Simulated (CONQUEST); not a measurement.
Molecular dynamics, with input and output: GaP (part 1 of 3)

System: GaP (4 atoms in the cell).
Method: Kohn-Sham DFT of a periodic cell, PW91, PseudoDojo NC PBE, no spin polarisation (CONQUEST 1.3).

The structure derives from an entry of the Crystallography Open Database. It belongs to a series of runs on one base structure; here: volume scaled by 0.96.

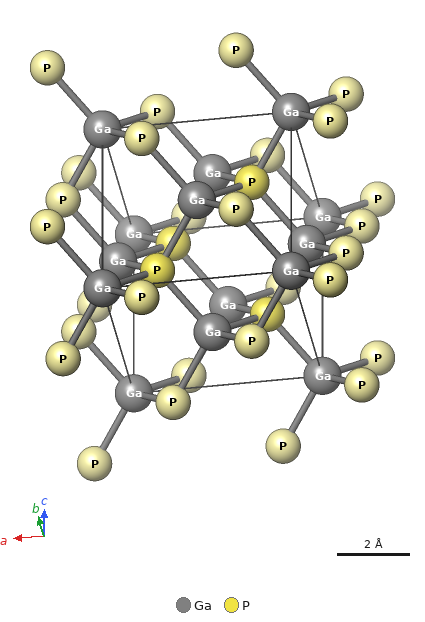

The structure as given in the input (ball-and-stick view of the cell 2 times as large as that of the calculation, set on its symmetry axes, seen at an oblique angle; neighbours outside the cell are drawn fainter).

### Input
```
IO.Title GaP
IO.Coordinates coords.dat
IO.FractionalAtomicCoords T
IO.Iprint 2
IO.Iprint_init 1
General.NumberOfSpecies 2
General.PseudopotentialType hamann
General.FunctionalType -109134
General.DifferentFunctional T
AtomMove.TypeOfRun md
Grid.GridCutoff 100
DM.SolutionMethod diagon
Diag.MPMesh T
Diag.GammaCentred T
Diag.MPMeshX 4
Diag.MPMeshY 4
Diag.MPMeshZ 3
Diag.kT 0.00183747
minE.SCTolerance 1e-5
Diag.SmearingType 1
Diag.MPOrder 1
SC.MaxIters 100
IO.AtomChargeOutput T
AtomMove.NumSteps 10
AtomMove.WriteExtXYZ T
AtomMove.OutputFreq 1
AtomMove.WriteXSF F
AtomMove.IonTemperature 1000
AtomMove.Timestep 1
MD.Ensemble nve
General.RNGSeed 883
%block ChemicalSpeciesLabel
1 69.720 Ga
2 30.970 P
%endblock
```

Command:
```bash
Conquest
```

### Log
```
Simulation cell dimensions:     7.1847 a0 x     7.1847 a0 x    10.1607 a0

      Atomic coordinates (a0)
         Atom         X         Y         Z  Species
            1    0.0000    0.0000    0.0000        1
            2    3.5924    3.5924    5.0804        1
            3    0.0000    3.5924    2.5402        2
            4    3.5924    0.0000    7.6206        2

         Monkhorst-Pack mesh:   4 x   4 x   3 gamma-centred
        This calculation includes non-local pseudopotentials,
         with a maximum core radius of      8.05697590

    Job title: GaP
    Job to be run: NVE MD run for    10 steps
      Initial ion temperature:  1000.000K

    Ground state search:
      Support functions represented with PAO basis
      1:1 PAO to SF mapping
      Non-spin-polarised electrons
      Solving for the K matrix using diagonalisation
      Using order  1 Methfessel-Paxton smearing

    Integration grid size:     36 x   36 x   48

    Integration grid spacing:  0.200 a0 x 0.200 a0 x 0.212 a0

    Number of species:  2
    --------------------------------------------------------
    |   #  mass (au)  Charge (e)  SF Rad (a0)  NSF  Label  |
    --------------------------------------------------------
    |   1     69.720      13.000        8.467   13  Ga     |
    |   2     30.970       5.000        6.986    8  P      |
    --------------------------------------------------------
          SCF tolerance:                 0.00001000
          SCF iterations:               100

    LibXC version:  6. 2. 2
    Using the GGA functional Perdew & Wang 91
    Using the GGA functional Perdew & Wang 91

           radial cut-off to be used is taken to be max PAO cut-off radius for this species:    8.056976

           greatest ang. mom. for making density from PAOs:  2

           radial cut-off to be used is taken to be max PAO cut-off radius for this species:    6.725484

           greatest ang. mom. for making density from PAOs:  1
    Minimum blocs/proc is      972. Maximum blocs/proc is      972
    set_atom_dens: In set_atomic_density, electrons :      36.000000000000
 matrix_size & matrix_size_padH =           42          42

    Screened ion int: energy:    -132.246112912961 Ha

    md_run: starting MD run with     10 steps
    init_md: MD ensemble is nve
    init_vel: initial kinetic energy is    1000.000 K
    init_thermo: starting
    init_thermo: Thermostat type: none
    init_thermo: Extended system: F
    init_baro:Barostat type:   none
    init_baro:Extended system: F
      PulayMixSC: Starting Pulay mixing, A_up =  0.500 A_dn =  0.500
      PulayMixSC: Spin non-polarised calculation.
          Harris-Foulkes Energy            :      -166.957374139709088 Ha
          Free Energy (E-TS)               :      -166.957367474334887 Ha
      PulayMixSC: Pulay iteration     1 residual:              0.23830E-02
          Harris-Foulkes Energy            :      -166.938634591995964 Ha
          Free Energy (E-TS)               :      -166.938627905343253 Ha
      PulayMixSC: Pulay iteration     2 residual:              0.80569E-03
          Harris-Foulkes Energy            :      -166.938540201506498 Ha
          Free Energy (E-TS)               :      -166.938533488134340 Ha
      PulayMixSC: Pulay iteration     3 residual:              0.37062E-03
          Harris-Foulkes Energy            :      -166.938545255043465 Ha
          Free Energy (E-TS)               :      -166.938538519909713 Ha
      PulayMixSC: Pulay iteration     4 residual:              0.14967E-04
          Harris-Foulkes Energy            :      -166.938544944581622 Ha
          Free Energy (E-TS)               :      -166.938538214938291 Ha
      PulayMixSC: Pulay iteration     5 residual:              0.17145E-05
      PulayMixSC: Reached SCF tolerance of  0.17145E-05 after      5 iterations
      | Number of electrons      =        36.000011
      | GS Energy with kT -> 0   =      -166.938540458152744 Ha
      | Free Energy as E-TS      =      -166.938538214938291 Ha
      |* Harris-Foulkes energy   =      -166.938544944581622 Ha
      |* DFT total energy        =      -166.938544931464037 Ha

      force: Maximum force :        0.00000000(Ha/a0) on atom         1 in z direction
      force: Force Residual:        0.00000000 Ha/a0
      force: Total stress:         -9.75389465    -9.75389465    -8.73037595 GPa
      force: Average pressure:      9.41272175 GPa

      get_E_and_F: Change in energy during last step of electronic optimisation:  0.31046E-06

    MD step:      0 KE:         0.01900059 Ha IntEnergy:        -166.93854494 Ha TotalEnergy:        -166.91954435 Ha
    Ionic temperature       :   1000.00000000 K
    write_md_data: starting

    md_run: iteration     1
    integrate_pt: first call
    update_pos_and_box: starting

    Screened ion int: energy:    -132.245839807444 Ha

      PulayMixSC: Starting Pulay mixing, A_up =  0.500 A_dn =  0.500
      PulayMixSC: Spin non-polarised calculation.
          Harris-Foulkes Energy            :      -166.938484508059361 Ha
          Free Energy (E-TS)               :      -166.938477019674167 Ha
      PulayMixSC: Pulay iteration     1 residual:              0.33697E-04
          Harris-Foulkes Energy            :      -166.938478090353215 Ha
          Free Energy (E-TS)               :      -166.938470699934697 Ha
      PulayMixSC: Pulay iteration     2 residual:              0.12060E-04
          Harris-Foulkes Energy            :      -166.938477195913691 Ha
          Free Energy (E-TS)               :      -166.938469881898982 Ha
      PulayMixSC: Pulay iteration     3 residual:              0.36262E-05
      PulayMixSC: Reached SCF tolerance of  0.36262E-05 after      3 iterations
      | Number of electrons      =        36.000010
      | GS Energy with kT -> 0   =      -166.938472319903894 Ha
      | Free Energy as E-TS      =      -166.938469881898982 Ha
      |* Harris-Foulkes energy   =      -166.938477195913691 Ha
      |* DFT total energy        =      -166.938477143889116 Ha

      force: Maximum force :        0.00289142(Ha/a0) on atom         2 in y direction
      force: Force Residual:        0.00292611 Ha/a0
      force: Total stress:        -10.01504238    -9.51476690    -8.80112242 GPa
      force: Average pressure:      9.44364390 GPa

      get_E_and_F: Change in energy during last step of electronic optimisation:  0.89444E-06
    integrate_pt: second call

    MD step:      1 KE:         0.01892882 Ha IntEnergy:        -166.93847720 Ha TotalEnergy:        -166.91954838 Ha
    Ionic temperature       :    996.22269844 K
    Maximum force:               0.00289142 Ha/a0
    Force Residual:              0.00292611 Ha/a0
    Energy change:               0.00006775 Ha
    Conserved quantity H'   :   -166.91954838 Ha
    Components of conserved quantity
    Kinetic energy          :      0.01892882 Ha
    Potential energy        :   -166.93847720 Ha

      Simulation cell dimensions:     7.1847 a0 x     7.1847 a0 x    10.1607 a0

      Atomic coordinates (a0)
         Atom         X         Y         Z  Species
            1    0.0093    7.1754   10.1600        1
            2    3.5868    3.6041    5.0744        1
            3    7.1812    3.5980    2.5476        2
            4    3.5874    7.1737    7.6281        2
    get_T_and_KE: KE:     0.018929 Ha
    get_T_and_KE: T:    996.222680 K
    get_P_and_stress:  P:    10.151497 GPa
    get_P_and_stress: PV:     0.000000 Ha
    write_md_data: starting

    md_run: iteration     2
    integrate_pt: first call
    update_pos_and_box: starting

    Screened ion int: energy:    -132.245033760255 Ha

      PulayMixSC: Starting Pulay mixing, A_up =  0.500 A_dn =  0.500
      PulayMixSC: Spin non-polarised calculation.
          Harris-Foulkes Energy            :      -166.938274700530286 Ha
          Free Energy (E-TS)               :      -166.938269584244694 Ha
      PulayMixSC: Pulay iteration     1 residual:              0.35074E-04
          Harris-Foulkes Energy            :      -166.938267757734678 Ha
          Free Energy (E-TS)               :      -166.938262865162955 Ha
      PulayMixSC: Pulay iteration     2 residual:              0.12874E-04
          Harris-Foulkes Energy            :      -166.938266706372559 Ha
          Free Energy (E-TS)               :      -166.938261933205297 Ha
      PulayMixSC: Pulay iteration     3 residual:              0.35795E-05
      PulayMixSC: Reached SCF tolerance of  0.35795E-05 after      3 iterations
      | Number of electrons      =        36.000011
      | GS Energy with kT -> 0   =      -166.938263524261032 Ha
      | Free Energy as E-TS      =      -166.938261933205297 Ha
      |* Harris-Foulkes energy   =      -166.938266706372559 Ha
      |* DFT total energy        =      -166.938266674836854 Ha

      force: Maximum force :        0.00539748(Ha/a0) on atom         2 in y direction
      force: Force Residual:        0.00583027 Ha/a0
      force: Total stress:        -10.24053537    -9.26144730    -8.80127099 GPa
      force: Average pressure:      9.43441789 GPa

      get_E_and_F: Change in energy during last step of electronic optimisation:  0.10514E-05
    integrate_pt: second call

    MD step:      2 KE:         0.01871498 Ha IntEnergy:        -166.93826671 Ha TotalEnergy:        -166.91955173 Ha
    Ionic temperature       :    984.96830408 K
    Maximum force:               0.00539748 Ha/a0
    Force Residual:              0.00583027 Ha/a0
    Energy change:               0.00021049 Ha
    Conserved quantity H'   :   -166.91955173 Ha
    Components of conserved quantity
    Kinetic energy          :      0.01871498 Ha
    Potential energy        :   -166.93826671 Ha

      Simulation cell dimensions:     7.1847 a0 x     7.1847 a0 x    10.1607 a0

      Atomic coordinates (a0)
         Atom         X         Y         Z  Species
            1    0.0186    7.1662   10.1593        1
            2    3.5813    3.6157    5.0685        1
            3    7.1777    3.6036    2.5549        2
            4    3.5824    7.1627    7.6357        2
    get_T_and_KE: KE:     0.018715 Ha
    get_T_and_KE: T:    984.968216 K
    get_P_and_stress:  P:    10.134274 GPa
    get_P_and_stress: PV:     0.000000 Ha
    write_md_data: starting

    md_run: iteration     3
    integrate_pt: first call
    update_pos_and_box: starting

    Screened ion int: energy:    -132.243722552342 Ha

      PulayMixSC: Starting Pulay mixing, A_up =  0.500 A_dn =  0.500
      PulayMixSC: Spin non-polarised calculation.
          Harris-Foulkes Energy            :      -166.937932198486180 Ha
          Free Energy (E-TS)               :      -166.937928655706770 Ha
      PulayMixSC: Pulay iteration     1 residual:              0.34211E-04
          Harris-Foulkes Energy            :      -166.937924942351884 Ha
          Free Energy (E-TS)               :      -166.937921538477383 Ha
      PulayMixSC: Pulay iteration     2 residual:              0.12427E-04
          Harris-Foulkes Energy            :      -166.937924348829142 Ha
          Free Energy (E-TS)               :      -166.937921011305605 Ha
      PulayMixSC: Pulay iteration     3 residual:              0.35769E-05
      PulayMixSC: Reached SCF tolerance of  0.35769E-05 after      3 iterations
      | Number of electrons      =        36.000010
      | GS Energy with kT -> 0   =      -166.937922123813451 Ha
      | Free Energy as E-TS      =      -166.937921011305605 Ha
      |* Harris-Foulkes energy   =      -166.937924348829142 Ha
      |* DFT total energy        =      -166.937924306136438 Ha

      force: Maximum force :        0.00774480(Ha/a0) on atom         2 in y direction
      force: Force Residual:        0.00853271 Ha/a0
      force: Total stress:        -10.47406258    -9.01082132    -8.80399632 GPa
      force: Average pressure:      9.42962674 GPa

      get_E_and_F: Change in energy during last step of electronic optimisation:  0.59352E-06
    integrate_pt: second call

    MD step:      3 KE:         0.01836767 Ha IntEnergy:        -166.93792435 Ha TotalEnergy:        -166.91955668 Ha
    Ionic temperature       :    966.68948418 K
    Maximum force:               0.00774480 Ha/a0
    Force Residual:              0.00853271 Ha/a0
    Energy change:               0.00034236 Ha
    Conserved quantity H'   :   -166.91955668 Ha
    Components of conserved quantity
    Kinetic energy          :      0.01836767 Ha
    Potential energy        :   -166.93792435 Ha

      Simulation cell dimensions:     7.1847 a0 x     7.1847 a0 x    10.1607 a0

      Atomic coordinates (a0)
         Atom         X         Y         Z  Species
            1    0.0278    7.1569   10.1586        1
            2    3.5758    3.6273    5.0627        1
            3    7.1742    3.6091    2.5621        2
            4    3.5776    7.1519    7.6432        2
    get_T_and_KE: KE:     0.018368 Ha
    get_T_and_KE: T:    966.689365 K
    get_P_and_stress:  P:    10.116495 GPa
    get_P_and_stress: PV:     0.000000 Ha
    write_md_data: starting

    md_run: iteration     4
    integrate_pt: first call
    update_pos_and_box: starting

    Screened ion int: energy:    -132.241943057336 Ha
```
